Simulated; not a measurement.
**Band-structure calculation of ZnCdSe$_{2}$ (part 2 of 2)**

Continued. System: ZnCdSe$_{2}$ (R3m, 4 atoms in the cell). Method: DFT, r2SCAN, plane waves, PAW, no spin polarisation; cutoff 500 eV, 8×8×8 k-mesh, fixed occupations. The structure derives from a Materials Project entry. The geometry comes from this level: r2SCAN (a point of a series of strains). It belongs to a series of runs on one base structure; here: hydrostatic strain +3.7%.

### File bands.tsv, continued
```
2.209427	-104.305993	-64.468213	-64.468056	-64.459326	-47.378013	-47.377908	-47.370531	-47.370158	-47.370132	-47.223786	-47.216256	-47.216210	-47.200553	-47.200460	-12.259007	-12.154948	-7.845028	-7.801944	-7.686703	-7.645139	-7.532981	-6.240036	-6.231719	-6.145159	-6.102609	-6.051118	-3.996339	-3.548191	-1.980460	-1.855211	-1.392204	-1.034291	3.701805	4.234062	5.174533	5.709840	7.132304
2.731580	-104.305987	-64.468165	-64.468136	-64.459323	-47.377963	-47.377945	-47.370524	-47.370150	-47.370144	-47.223780	-47.216255	-47.216215	-47.200511	-47.200493	-12.222111	-12.118612	-7.860677	-7.716352	-7.709307	-7.689498	-7.443215	-6.242515	-6.179363	-6.149688	-6.122800	-5.995317	-4.045429	-3.622309	-2.432012	-2.080751	-1.425877	-1.217616	4.002327	4.466251	5.513398	6.023002	7.065801
3.030238	-104.305987	-64.468165	-64.468136	-64.459323	-47.377963	-47.377945	-47.370524	-47.370150	-47.370144	-47.223780	-47.216255	-47.216215	-47.200511	-47.200493	-12.222111	-12.118612	-7.860677	-7.716352	-7.709307	-7.689498	-7.443215	-6.242515	-6.179363	-6.149688	-6.122800	-5.995317	-4.045429	-3.622309	-2.432012	-2.080751	-1.425877	-1.217616	4.002327	4.466251	5.513398	6.023002	7.065801
3.486015	-104.305978	-64.468211	-64.468054	-64.459323	-47.378013	-47.377908	-47.370531	-47.370158	-47.370132	-47.223786	-47.216256	-47.216209	-47.200553	-47.200459	-12.291123	-12.118379	-7.845559	-7.794195	-7.695387	-7.645026	-7.513264	-6.234978	-6.213372	-6.159957	-6.101638	-6.040872	-4.277931	-3.836547	-1.726403	-1.706161	-0.747942	-0.640425	2.611748	3.538812	3.853256	6.770047	6.849487
```

### File rho_z.tsv
```
# z_ang	rho[e/angstrom^3]
# format = dft-planar-average/11
# lattice	2.156998319	1.245343560	7.119169423
# lattice	-2.156998319	1.245343560	7.119169423
# lattice	0.000000000	-2.490687120	7.119169423
# sites	4
# site	30	0.000000000	-0.000000000	10.691351656
# site	48	0.000000000	-0.000000000	0.017178544
# site	34	0.000000000	-0.000000000	2.770495490
# site	34	0.000000000	-0.000000000	13.217859647
0.000000	8.620355e-1
0.235696	9.232973e-1
0.471393	9.678864e-1
0.707089	9.847940e-1
0.942786	9.345673e-1
1.178482	7.940759e-1
1.414179	5.993752e-1
1.649875	4.183708e-1
1.885572	2.934216e-1
2.121268	2.261339e-1
2.356965	2.004406e-1
2.592661	2.052007e-1
2.828358	2.415493e-1
3.064054	3.227400e-1
3.299751	4.584180e-1
3.535447	6.200097e-1
3.771144	7.435420e-1
4.006840	7.966511e-1
4.242537	8.101514e-1
4.478233	8.094111e-1
4.713929	7.643372e-1
4.949626	6.471419e-1
5.185322	4.894824e-1
5.421019	3.504471e-1
5.656715	2.633572e-1
5.892412	2.300353e-1
6.128108	2.435597e-1
6.363805	3.006909e-1
6.599501	3.972784e-1
6.835198	5.218466e-1
7.070894	6.550260e-1
7.306591	7.735818e-1
```

### File v_z.tsv
```
# z_ang	v_es[eV]	v_tot[eV]
# format = dft-planar-average/11
# xc	r2scan
# density_cutoff_ev	2000
# datasets	Zn=:simpson_from_first_knot:soft:shift=0	Cd=:simpson_from_first_knot:soft:shift=0	Se=:simpson_from_first_knot:soft:shift=0
# lattice	2.156998319	1.245343560	7.119169423
# lattice	-2.156998319	1.245343560	7.119169423
# lattice	0.000000000	-2.490687120	7.119169423
# sites	4
# site	30	0.000000000	-0.000000000	10.691351656
# site	48	0.000000000	-0.000000000	0.017178544
# site	34	0.000000000	-0.000000000	2.770495490
# site	34	0.000000000	-0.000000000	13.217859647
0.000000	4.490332e0	-5.184331e0
0.235696	4.434436e0	-5.253379e0
0.471393	4.506149e0	-5.139440e0
0.707089	4.671818e0	-4.870338e0
0.942786	4.903700e0	-4.483814e0
1.178482	5.183615e0	-4.010016e0
1.414179	5.500478e0	-3.467734e0
1.649875	5.834764e0	-2.922421e0
1.885572	6.089918e0	-2.531100e0
2.121268	6.178668e0	-2.373869e0
2.356965	6.134946e0	-2.423843e0
2.592661	6.016540e0	-2.635101e0
2.828358	5.765110e0	-3.026455e0
3.064054	5.338133e0	-3.621199e0
3.299751	4.863270e0	-4.245630e0
3.535447	4.510407e0	-4.691329e0
3.771144	4.336600e0	-4.904080e0
4.006840	4.325072e0	-4.896142e0
4.242537	4.453619e0	-4.697532e0
4.478233	4.696541e0	-4.321667e0
4.713929	5.019435e0	-3.833901e0
4.949626	5.383412e0	-3.314859e0
5.185322	5.752691e0	-2.794223e0
5.421019	6.053893e0	-2.409761e0
5.656715	6.197362e0	-2.285596e0
5.892412	6.188269e0	-2.373007e0
6.128108	6.143001e0	-2.543541e0
6.363805	6.110209e0	-2.749310e0
6.599501	5.949088e0	-3.117717e0
6.835198	5.567064e0	-3.705019e0
7.070894	5.091711e0	-4.363212e0
7.306591	4.707676e0	-4.891631e0
```

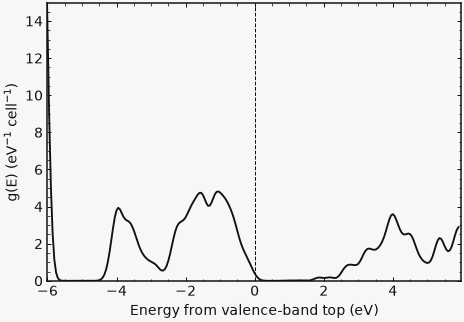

Fig. 1: Density of states (the curve is built from the levels of the k mesh with Gaussians 0.3 eV wide, which also blur the band edges), with energies from the valence-band top. There is a gap of 0.92 eV on the k-point mesh. Small ripples come from the finite k-point mesh.

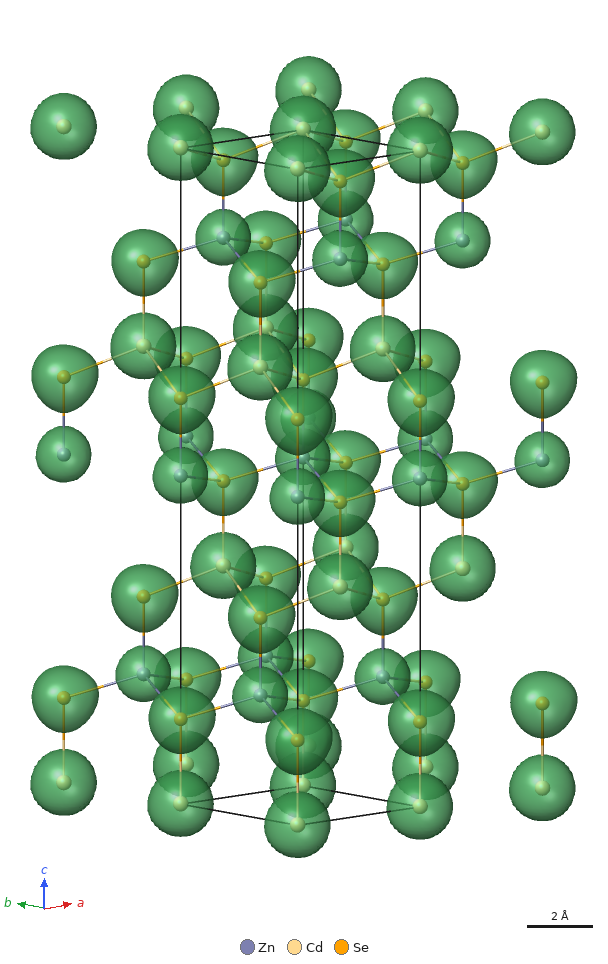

Fig. 2: Isosurface of the valence charge density (pseudo) at 0.5 e/Å³ (green), seen at an oblique angle. Sticks mark near contacts. The outline is the cell set on symmetry axes. At this value the density breaks into separate islands; it holds about 80 % of the electrons treated as valence (semicore included). It is pinched off along the Zn–Se (2.53 Å), Cd–Se (2.70 Å), Zn–Se (2.62 Å) and Cd–Se (2.75 Å) contacts. On the grid the lowest density along these lines, outside the cores, is 0.37 e/Å³ (Zn–Se, 2.53 Å), 0.34 e/Å³ (Cd–Se, 2.70 Å), 0.32 e/Å³ (Zn–Se, 2.62 Å) and 0.31 e/Å³ (Cd–Se, 2.75 Å). The plotted fields are those of the smooth pseudo-waves, so they aren't physical inside the PAW spheres.

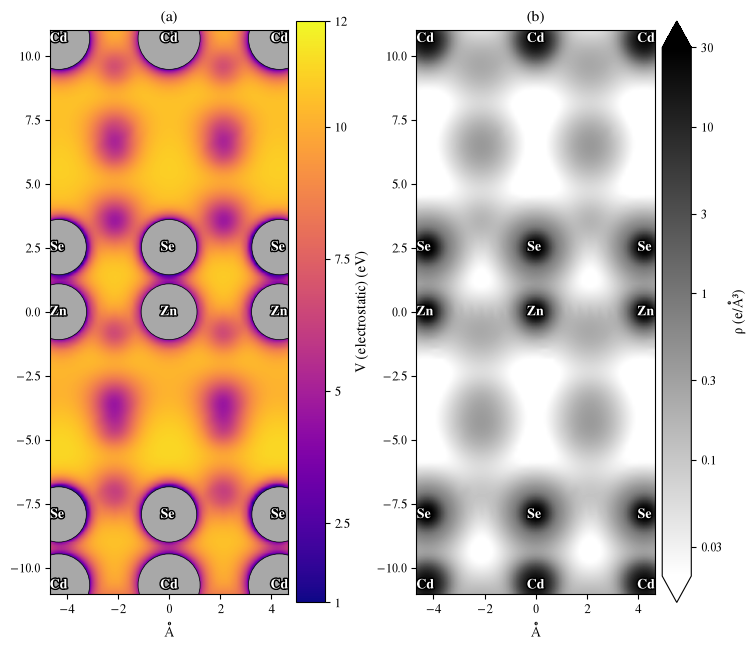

Fig. 3: (a) electrostatic potential energy of an electron; (b) valence charge density (pseudo) on the (010) plane of the conventional cell. Grey discs, where drawn, cover atomic cores. The section cuts through Zn, Cd and Se sites. Zn–Se (2.53 Å): ρ at the midpoint is about 0.41 e/Å³. Cd–Se (2.75 Å): ρ at the midpoint is about 0.32 e/Å³. Away from the nuclei the density in this plane falls to 0.008 e/Å³ at its lowest. Outside the cores the potential energy rises away from the atoms and is highest about 2.5 Å from the nearest atoms; outside the discs it spans about 9 eV, and its zero is arbitrary.

This output came from the following input.

### Input file
```yaml
crystal:
  lattice:
    - [2.156998319, 1.24534356, 7.1191694233]
    - [-2.156998319, 1.24534356, 7.1191694233]
    - [0.0, -2.4906871204, 7.1191694232]
  atoms:
    - { symbol: Zn, position: [0.5005898404, 0.5005898404, 0.5005898404] }
    - { symbol: Cd, position: [0.0008043328, 0.0008043328, 0.0008043328] }
    - { symbol: Se, position: [0.1297199774, 0.1297199774, 0.1297199774] }
    - { symbol: Se, position: [0.6188858494, 0.6188858494, 0.6188858494] }
kpoints:
  mp_grid: { grid: [8, 8, 8] }
  band_path:
    path:
      - [0.0, 0.0, 0.0]
      - [-0.5, -0.5, -0.5]
      - [-0.5, -0.1870665856, -0.8129334144]
      - [-0.1870665856, 0.1870665856, -0.5]
      - [0.0, 0.0, -0.5]
      - [0.0, 0.3435332928, -0.3435332928]
      - [-0.3435332928, 0.0, -0.6564667072]
      - [-0.5, 0.0, -0.5]
    npoints: 1
hamiltonian:
  xc: r2scan
scf:
  occupations: { method: fixed }
  n_extra_bands: 5
output:
  forces: true
  stress: true
  eigenvalues: true
  write_density: true
  write_potential: true
  elf: true
  volumetric_format: npy
```

Command:
```bash
dft run input.yaml --threads 4 --pin off --max-ram 4608MiB --backend cpu --events-out ev --progress --plain --runs-dir out
```

### Summary

```tsv
quantity	value
outcome	converged
space group (tolerance 0.01 Å)	R3m (160)
electrons treated	64
free energy	−22553.0221 eV
Fermi energy	5.340 eV
gap on the k-point mesh	0.92 eV
pressure	−4.89 GPa
largest force (length of the vector)	0.001 eV/Å
hardware	4 threads of Arm Neoverse V1, 24 GiB of memory available, shared host
wall time	24 s (CPU time 94 s)
peak memory	0.78 GiB
```
